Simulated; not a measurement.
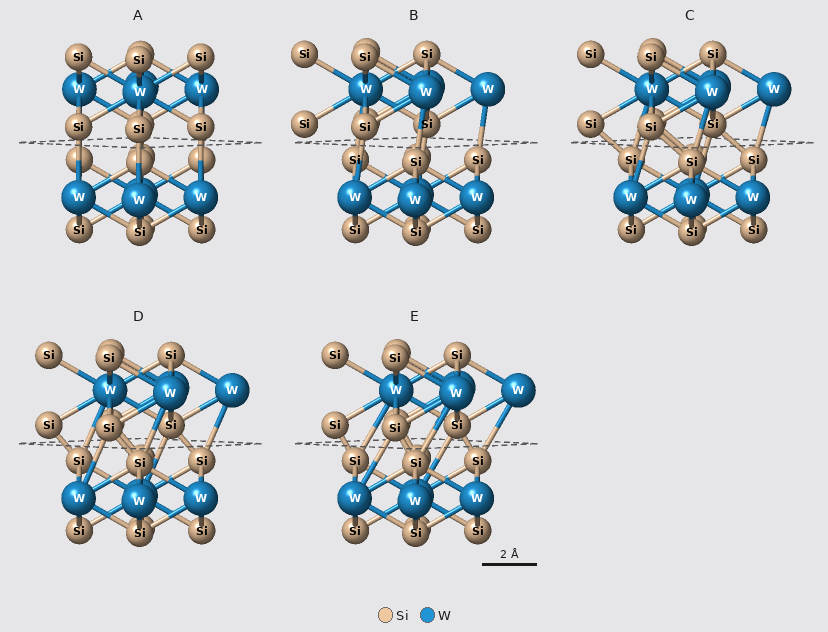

A scan of a crystal of Si2W (I4/mmm) along one coordinate. The picture is a ball-and-stick view of the layers on both sides of the dashed plane, seen from the side, nearly along that plane.

Theory: DFT PBEsol, scalar-relativistic, plane waves, PAW. (plane-wave cutoff 420 eV; k-point mesh 15 × 15 × 3; occupations gaussian; smearing width 0.15 eV; no spin polarisation). Energies (free energies at the smearing named) are counted from the relaxed crystal.

What is being scanned?

The crystal above a cut along the (0 0 1) plane of the conventional cell (between a plane of Si below and one of Si above, 1.32 Å apart) is slid rigidly by fractions of an in-plane lattice vector 4.53 Å long (a generalised stacking fault). In the frames the slip is 0.00 (A), 0.083 (B), 0.167 (C), 0.25 (D), 0.333 (E). One cut stands in each cell, which starts 15.6 Å high; nothing is relaxed, and the dashed outline marks the cut. Their energies are 0 mJ/m², 672 mJ/m², 3150 mJ/m², 8530 mJ/m², 17976 mJ/m².

Cost: 5 of the runs behind this (PBEsol single point; inputs of 12 atoms) took 24 to 51 s of wall time each (median 50 s), on 2 threads of Arm Neoverse V2. The hosts were shared with other jobs. The program was a development build.
